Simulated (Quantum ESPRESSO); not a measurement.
## Electronic-structure run of Rh (part 2 of 2)

Continued. System: Rh (Fm-3m, 1 atom in the cell). Method: Kohn-Sham DFT of a periodic cell, PBEsol, PseudoDojo 0.4.1 SR PBEsol standard, no spin polarisation (Quantum ESPRESSO 7.5); cutoff 1197.3 eV, 12×12×12 k-mesh, fermi-dirac of 0.05 eV. The structure derives from an entry of the Crystallography Open Database.

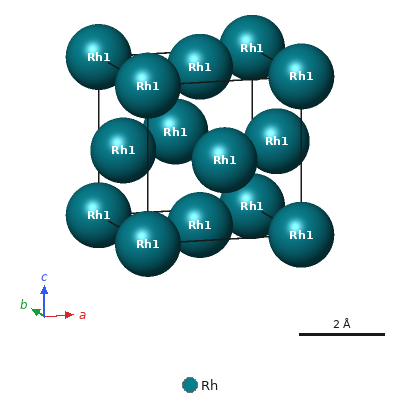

Fig. 1: The input geometry (spheres-only view of the cell 4 times as large as that of the calculation, set on its symmetry axes, seen slightly off an axis; atoms are numbered from 1 in the order of the input). An atom can appear more than once, as a periodic image.

**The program's output, continued**
```
          k = 0.3536 0.0000 0.0000 (  1299 PWs)   bands (ev):

   -56.1203 -24.0369 -23.8100 -23.8100  16.9324  17.9189  20.7056  21.1845
    21.1845  22.4111  41.0899  41.5394  41.5394  42.5969  48.4067

          k = 0.4125 0.0589-0.0589 (  1290 PWs)   bands (ev):

   -56.0983 -24.1432 -23.8498 -23.8421  17.1686  17.6692  20.5472  21.4564
    22.4879  22.7752  38.7692  40.4468  40.7113  43.7508  47.7209

          k = 0.4714 0.1179-0.1179 (  1284 PWs)   bands (ev):

   -56.0770 -24.2411 -23.9057 -23.8609  17.1977  17.8503  20.2568  21.3418
    23.2496  24.5434  35.6651  39.4338  39.9019  43.8670  49.4605

          k =-0.1768-0.5303 0.5303 (  1281 PWs)   bands (ev):

   -56.0620 -24.2953 -23.9725 -23.8616  17.2474  18.2044  20.0667  21.1188
    23.3740  26.9765  32.6902  38.1930  40.1724  43.1243  52.0495

          k =-0.1179-0.4714 0.4714 (  1276 PWs)   bands (ev):

   -56.0574 -24.2936 -24.0302 -23.8439  17.4830  18.4797  19.8975  20.9289
    22.9933  28.7755  31.1032  37.1221  41.3925  42.3606  51.8116

          k =-0.0589-0.4125 0.4125 (  1287 PWs)   bands (ev):

   -56.0645 -24.2523 -24.0472 -23.8125  17.8760  18.7161  19.4672  20.8253
    22.2733  27.4160  33.4019  36.4459  41.9797  43.3867  49.5614

          k = 0.0000-0.3536 0.3536 (  1304 PWs)   bands (ev):

   -56.0813 -24.2115 -23.9896 -23.7757  18.1857  18.7156  19.1494  20.7545
    21.5568  25.7344  36.0103  36.7728  42.0577  45.6958  47.3532

          k = 0.4714 0.0000-0.0000 (  1283 PWs)   bands (ev):

   -56.0816 -24.2107 -23.8787 -23.8787  16.9105  17.2459  22.1944  22.2575
    22.2575  22.8097  38.9044  38.9044  39.4549  44.3356  45.7954

          k = 0.5303 0.0589-0.0589 (  1283 PWs)   bands (ev):

   -56.0648 -24.2789 -23.9220 -23.9015  16.8056  17.1104  21.7909  22.3555
    23.2449  24.4452  36.7458  38.0467  38.0621  44.8490  46.5741

          k =-0.1179-0.5893 0.5893 (  1278 PWs)   bands (ev):

   -56.0525 -24.3041 -23.9942 -23.9044  16.8624  17.3509  21.2068  22.1283
    23.4485  27.0383  33.9663  36.6613  38.1547  44.4776  49.1385

          k =-0.0589-0.5303 0.5303 (  1282 PWs)   bands (ev):

   -56.0479 -24.2689 -24.0867 -23.8868  17.1122  17.8703  20.4924  21.8281
    23.1374  29.8115  31.4994  35.3990  39.2979  43.7297  52.1219

          k =-0.0000-0.4714 0.4714 (  1292 PWs)   bands (ev):

   -56.0523 -24.1803 -24.1761 -23.8532  17.5440  18.4814  19.6963  21.4209
    22.6079  29.3042  32.5831  34.7127  41.2030  42.8550  51.9085

          k = 0.5893 0.0000-0.0000 (  1278 PWs)   bands (ev):

   -56.0533 -24.3345 -23.9287 -23.9287  16.4647  16.7944  23.1171  23.2421
    23.2421  24.5322  36.5797  36.8135  36.8135  45.4831  45.5157

          k =-0.0589-0.6482 0.6482 (  1286 PWs)   bands (ev):

   -56.0455 -24.3548 -23.9640 -23.9356  16.4438  16.8053  22.7305  22.9629
    23.5519  26.4628  35.0836  35.6840  36.5991  45.4866  46.7122

          k = 0.0000-0.5893 0.5893 (  1276 PWs)   bands (ev):

   -56.0435 -24.3231 -24.0301 -23.9203  16.6914  17.1874  21.6473  22.5706
    23.3857  28.5832  33.2466  34.9318  37.5308  44.8544  49.1997

          k =-0.7071 0.0000 0.0000 (  1298 PWs)   bands (ev):

   -56.0429 -24.3791 -23.9470 -23.9470  16.2662  16.6366  23.2331  23.6700
    23.6700  25.8656  34.9571  35.9971  35.9971  45.6522  45.9243

          k = 0.2357 0.1179 0.0000 (  1294 PWs)   bands (ev):

   -56.1510 -23.9254 -23.7624 -23.7162  16.2289  18.7187  20.0569  20.3064
    21.0467  22.1519  40.2987  40.6806  43.8168  45.3115  49.1954

          k = 0.2946 0.1768-0.0589 (  1301 PWs)   bands (ev):

   -56.1246 -24.0728 -23.8113 -23.7384  17.0138  18.6387  19.7597  20.4884
    21.3969  22.8721  38.2249  40.5322  43.6371  44.9066  49.3668

          k = 0.3536 0.2357-0.1179 (  1288 PWs)   bands (ev):

   -56.0981 -24.2240 -23.8473 -23.7677  17.2091  19.3318  19.3924  20.3292
    22.2239  23.9860  35.4304  39.8112  42.3559  45.5708  48.9611

          k =-0.2946-0.4125 0.5303 (  1282 PWs)   bands (ev):

   -56.0786 -24.3348 -23.8679 -23.7932  17.0867  19.0598  20.0494  20.4486
    22.9108  25.4150  32.6447  39.1959  41.7141  44.3137  50.1204

          k =-0.2357-0.3536 0.4714 (  1278 PWs)   bands (ev):

   -56.0714 -24.3753 -23.8743 -23.8036  17.0243  18.9520  20.0170  20.8409
    23.1426  26.3866  31.1751  38.9709  41.6564  43.4736  50.8552

          k = 0.3536 0.1179 0.0000 (  1295 PWs)   bands (ev):

   -56.1150 -24.0797 -23.8343 -23.7864  17.2042  18.0531  19.9247  21.1770
    21.5605  22.8579  39.2492  40.4179  42.3910  43.7074  49.7851

          k = 0.4125 0.1768-0.0589 (  1285 PWs)   bands (ev):

   -56.0911 -24.1916 -23.8906 -23.8128  17.4969  18.1801  19.5703  21.2009
    22.3431  24.1346  36.7240  39.4793  40.9511  44.7004  49.2452

          k =-0.2357-0.4714 0.5893 (  1286 PWs)   bands (ev):

   -56.0717 -24.2792 -23.9370 -23.8363  17.4537  18.5277  19.5420  20.9586
    23.0039  25.9709  33.6930  39.1397  39.8831  44.2835  49.9105

          k =-0.1768-0.4125 0.5303 (  1281 PWs)   bands (ev):

   -56.0619 -24.3178 -23.9725 -23.8412  17.5140  18.4987  19.8949  20.7199
    23.1200  27.9096  31.3123  38.5664  39.8750  43.6381  50.3962

          k =-0.1179-0.3536 0.4714 (  1280 PWs)   bands (ev):

   -56.0645 -24.3002 -23.9866 -23.8246  17.6851  18.5481  19.7774  20.6858
    22.7607  27.4563  32.1643  37.9719  40.4501  44.1256  49.6433

          k =-0.0589-0.2946 0.4125 (  1287 PWs)   bands (ev):

   -56.0787 -24.2380 -23.9646 -23.7943  17.8954  18.8491  19.0318  20.8762
    22.0511  25.7460  34.9563  37.8679  41.1649  45.7299  47.8281

          k = 0.0000-0.2357 0.3536 (  1290 PWs)   bands (ev):

   -56.1007 -24.1561 -23.9002 -23.7618  17.8341  18.3884  19.3166  21.1015
    21.2290  24.1883  37.3963  38.7236  42.2625  45.4203  48.2513

          k = 0.4714 0.1179-0.0000 (  1293 PWs)   bands (ev):

   -56.0790 -24.2201 -23.9057 -23.8653  17.1978  17.4441  20.6042  22.2496
    22.4516  24.1149  37.7366  38.2932  39.5285  44.8458  47.3651

          k =-0.1768-0.5303 0.6482 (  1283 PWs)   bands (ev):

   -56.0621 -24.2710 -23.9693 -23.8868  17.2191  17.6201  20.3097  22.0064
    23.0826  26.1822  34.9814  37.8005  38.1581  45.1125  48.8406

          k =-0.1179-0.4714 0.5893 (  1280 PWs)   bands (ev):

   -56.0523 -24.2748 -24.0444 -23.8881  17.3552  18.0218  19.9664  21.6002
    23.2359  28.6886  32.2073  36.8075  38.3874  44.6019  50.5006

          k =-0.0589-0.4125 0.5303 (  1280 PWs)   bands (ev):

   -56.0523 -24.2352 -24.1076 -23.8669  17.7001  18.4030  19.5039  21.3041
    22.8858  29.4958  31.8725  35.6686  39.5355  44.3960  50.0570

          k = 0.0000-0.3536 0.4714 (  1283 PWs)   bands (ev):

   -56.0619 -24.2232 -24.0780 -23.8315  18.1961  18.6731  18.8416  21.2008
    22.3106  27.5829  34.7306  35.0946  40.5838  45.0089  48.5315

          k =-0.1179-0.5893 0.7071 (  1286 PWs)   bands (ev):

   -56.0525 -24.3166 -23.9576 -23.9262  16.7315  17.0305  21.6792  22.8735
    23.2392  26.1567  35.9535  36.3510  36.7790  45.7810  46.9112

          k =-0.0589-0.5303 0.6482 (  1286 PWs)   bands (ev):

   -56.0454 -24.3063 -24.0238 -23.9296  16.8867  17.3181  21.0853  22.3857
    23.4827  28.4569  33.7365  35.3996  36.7890  45.6432  49.2000

          k =-0.0000-0.4714 0.5893 (  1277 PWs)   bands (ev):

   -56.0453 -24.2471 -24.1103 -23.9062  17.2260  17.8963  20.2350  21.8540
    23.2442  30.7296  31.5441  34.6876  38.0468  45.0255  51.1561

          k =-0.7071 0.1179-0.0000 (  1288 PWs)   bands (ev):

   -56.0428 -24.3508 -23.9766 -23.9490  16.5260  16.8852  22.2553  22.8623
    23.6709  27.4798  34.6736  35.5704  35.7557  46.1116  47.0570

          k =-0.2357-0.4714 0.7071 (  1278 PWs)   bands (ev):

   -56.0717 -24.2325 -23.9789 -23.8408  17.9441  18.0104  19.2375  21.7955
    22.2441  25.9151  36.1150  36.7528  39.7546  46.2756  47.6787

          k =-0.1768-0.4125 0.6482 (  1281 PWs)   bands (ev):

   -56.0575 -24.2519 -24.0448 -23.8707  17.9349  18.2634  19.1484  21.4562
    22.8692  27.9509  33.4315  36.6055  38.6063  45.9216  48.5298

          k =-0.1179-0.3536 0.5893 (  1280 PWs)   bands (ev):

   -56.0523 -24.2565 -24.0695 -23.8836  18.0086  18.1692  19.3205  21.2315
    23.1138  29.7895  31.2297  37.2491  37.6486  45.4627  49.2967

          k =-0.1179-0.4714 0.7071 (  1279 PWs)   bands (ev):

   -56.0505 -24.2665 -24.0362 -23.9188  17.3916  17.7240  19.9642  22.0663
    23.2315  28.2389  35.0062  35.0105  36.8960  46.7623  48.5937

          k =-0.0589-0.4125 0.6482 (  1278 PWs)   bands (ev):

   -56.0453 -24.2247 -24.1099 -23.9305  17.5485  18.1938  19.4759  21.6031
    23.4563  30.5991  32.3685  35.1794  36.3087  46.8872  49.3991

          k = 0.0000-0.3536 0.5893 (  1279 PWs)   bands (ev):

   -56.0478 -24.1937 -24.1423 -23.9094  17.7966  18.6859  18.8271  21.4579
    23.2251  30.0313  33.0108  34.6048  37.3919  46.8656  48.6265

          k =-0.7071 0.2357 0.0000 (  1280 PWs)   bands (ev):

   -56.0427 -24.2730 -24.0570 -23.9530  17.1609  17.6195  20.3883  21.9947
    23.6726  29.9074  34.1512  34.2836  35.4648  46.9155  50.2374

          k =-0.7071 0.3536 0.0000 (  1256 PWs)   bands (ev):

   -56.0427 -24.1657 -24.1657 -23.9549  17.5807  18.8060  18.8060  21.4545
    23.6734  32.2878  32.2878  33.9327  35.3548  48.5910  48.5910

     the Fermi energy is    22.6927 ev

!    total energy              =    -234.43139334 Ry
     estimated scf accuracy    <          3.6E-11 Ry
     smearing contrib. (-TS)   =      -0.00059944 Ry
     internal energy E=F+TS    =    -234.43079390 Ry

     The total energy is F=E-TS. E is the sum of the following terms:
     one-electron contribution =     -49.56941747 Ry
     hartree contribution      =      37.47564330 Ry
     xc contribution           =     -37.60874625 Ry
     ewald contribution        =    -184.72827348 Ry

     convergence has been achieved in   9 iterations

     Forces acting on atoms (cartesian axes, Ry/au):

     atom    1 type  1   force =     0.00000000    0.00000000    0.00000000

     Total force =     0.000000     Total SCF correction =     0.000000

     Computing stress (Cartesian axis) and pressure

          total   stress  (Ry/bohr**3)                   (kbar)     P=      -33.17
  -0.00022547  -0.00000000  -0.00000000          -33.17       -0.00       -0.00
  -0.00000000  -0.00022547  -0.00000000           -0.00      -33.17       -0.00
   0.00000000  -0.00000000  -0.00022547            0.00       -0.00      -33.17

=------------------------------------------------------------------------------=
   JOB DONE.
=------------------------------------------------------------------------------=
```

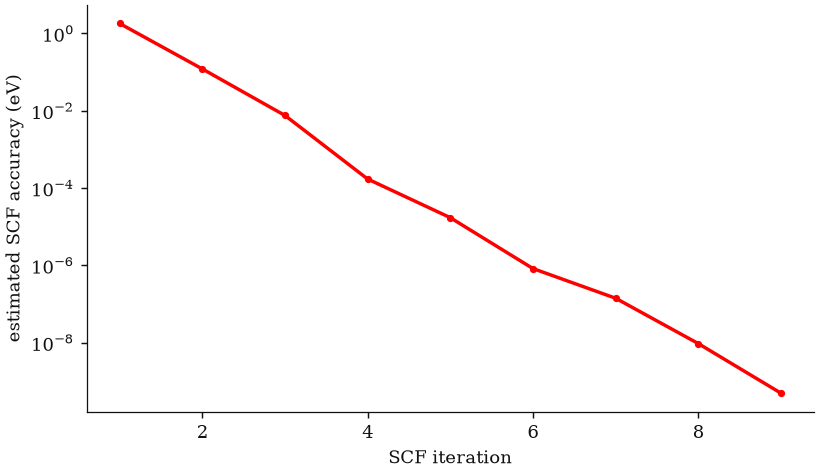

Fig. 2: Convergence of the self-consistent field: estimated SCF accuracy against the iteration. The field takes 9 iterations in all.

The run was set up as follows.

**Input**
```
&CONTROL
  calculation = 'scf'
  prefix = 'pwscf'
  outdir = './tmp'
  pseudo_dir = './pseudo'
  tprnfor = .true.
  tstress = .true.
  disk_io = 'low'
/
&SYSTEM
  ibrav = 0
  nat = 1
  ntyp = 1
  ecutwfc = 88
  nbnd = 15
  occupations = 'smearing'
  smearing = 'fd'
  degauss = 0.00367493
/
&ELECTRONS
  conv_thr = 2d-10
  electron_maxstep = 120
  mixing_beta = 0.5
/
ATOMIC_SPECIES
Rh   102.9055 Rh.upf
CELL_PARAMETERS bohr
   0.0000000000    3.5864167256    3.5864167256
   3.5864167256    0.0000000000    3.5864167256
   3.5864167256    3.5864167256    0.0000000000
ATOMIC_POSITIONS bohr
Rh     0.0000000000    0.0000000000    0.0000000000
K_POINTS automatic
12 12 12 0 0 0
```

**File bands.in**
```
&CONTROL
  calculation = 'bands'
  prefix = 'pwscf'
  outdir = './tmp'
  pseudo_dir = './pseudo'
  disk_io = 'low'
  verbosity = 'high'
/
&SYSTEM
  ibrav = 0
  nat = 1
  ntyp = 1
  ecutwfc = 88
  nbnd = 15
  occupations = 'smearing'
  smearing = 'fd'
  degauss = 0.00367493
/
&ELECTRONS
  conv_thr = 1d-08
  electron_maxstep = 120
  mixing_beta = 0.5
  diago_full_acc = .true.
  startingwfc = 'random'
/
ATOMIC_SPECIES
Rh   102.9055 Rh.upf
CELL_PARAMETERS bohr
   0.0000000000    3.5864167256    3.5864167256
   3.5864167256    0.0000000000    3.5864167256
   3.5864167256    3.5864167256    0.0000000000
ATOMIC_POSITIONS bohr
Rh     0.0000000000    0.0000000000    0.0000000000
K_POINTS crystal
60
 0.0000000000  0.0000000000  0.0000000000 1
 0.0625000000  0.0000000000  0.0625000000 1
 0.1250000000  0.0000000000  0.1250000000 1
 0.1875000000  0.0000000000  0.1875000000 1
 0.2500000000  0.0000000000  0.2500000000 1
 0.3125000000  0.0000000000  0.3125000000 1
 0.3750000000  0.0000000000  0.3750000000 1
 0.4375000000  0.0000000000  0.4375000000 1
 0.5000000000  0.0000000000  0.5000000000 1
 0.5000000000  0.0625000000  0.5625000000 1
 0.5000000000  0.1250000000  0.6250000000 1
 0.5000000000  0.1875000000  0.6875000000 1
 0.5000000000  0.2500000000  0.7500000000 1
 0.4375000000  0.3125000000  0.7500000000 1
 0.3750000000  0.3750000000  0.7500000000 1
 0.3375000000  0.3375000000  0.6750000000 1
 0.3000000000  0.3000000000  0.6000000000 1
 0.2625000000  0.2625000000  0.5250000000 1
 0.2250000000  0.2250000000  0.4500000000 1
 0.1875000000  0.1875000000  0.3750000000 1
 0.1500000000  0.1500000000  0.3000000000 1
 0.1125000000  0.1125000000  0.2250000000 1
 0.0750000000  0.0750000000  0.1500000000 1
 0.0375000000  0.0375000000  0.0750000000 1
 0.0000000000  0.0000000000  0.0000000000 1
 0.0625000000  0.0625000000  0.0625000000 1
 0.1250000000  0.1250000000  0.1250000000 1
 0.1875000000  0.1875000000  0.1875000000 1
 0.2500000000  0.2500000000  0.2500000000 1
 0.3125000000  0.3125000000  0.3125000000 1
 0.3750000000  0.3750000000  0.3750000000 1
 0.4375000000  0.4375000000  0.4375000000 1
 0.5000000000  0.5000000000  0.5000000000 1
 0.5250000000  0.4500000000  0.5250000000 1
 0.5500000000  0.4000000000  0.5500000000 1
 0.5750000000  0.3500000000  0.5750000000 1
 0.6000000000  0.3000000000  0.6000000000 1
 0.6250000000  0.2500000000  0.6250000000 1
 0.5833333333  0.2500000000  0.6666666667 1
 0.5416666667  0.2500000000  0.7083333333 1
 0.5000000000  0.2500000000  0.7500000000 1
 0.5000000000  0.2857142857  0.7142857143 1
 0.5000000000  0.3214285714  0.6785714286 1
 0.5000000000  0.3571428571  0.6428571429 1
 0.5000000000  0.3928571429  0.6071428571 1
 0.5000000000  0.4285714286  0.5714285714 1
 0.5000000000  0.4642857143  0.5357142857 1
 0.5000000000  0.5000000000  0.5000000000 1
 0.4821428571  0.4821428571  0.5357142857 1
 0.4642857143  0.4642857143  0.5714285714 1
 0.4464285714  0.4464285714  0.6071428571 1
 0.4285714286  0.4285714286  0.6428571429 1
 0.4107142857  0.4107142857  0.6785714286 1
 0.3928571429  0.3928571429  0.7142857143 1
 0.3750000000  0.3750000000  0.7500000000 1
 0.6250000000  0.2500000000  0.6250000000 1
 0.5937500000  0.1875000000  0.5937500000 1
 0.5625000000  0.1250000000  0.5625000000 1
 0.5312500000  0.0625000000  0.5312500000 1
 0.5000000000  0.0000000000  0.5000000000 1
```

Run as:
```bash
OMP_NUM_THREADS=1 mpirun -n 2 pw.x -nk 2 -in pw.in > pw.out
OMP_NUM_THREADS=1 mpirun -n 2 pw.x -nk 2 -in bands.in > bands.out
```

**Summary**

```json
{"quantity": "outcome", "value": "converged"}
{"quantity": "space group (tolerance 0.01 Å)", "value": "Fm-3m (225)"}
{"quantity": "electrons treated", "value": "17"}
{"quantity": "free energy", "value": "−3189.6016 eV"}
{"quantity": "Fermi energy", "value": "22.693 eV"}
{"quantity": "gap on the k-point mesh", "value": "none (metallic)"}
{"quantity": "pressure", "value": "−3.32 GPa"}
{"quantity": "largest force (length of the vector)", "value": "under 0.001 eV/Å"}
{"quantity": "hardware", "value": "2 threads of AMD EPYC (Zen 5), 32 GiB of memory available, shared host"}
{"quantity": "wall time", "value": "8.9 s (CPU time 17 s)"}
{"quantity": "peak memory", "value": "0.18 GiB"}
```
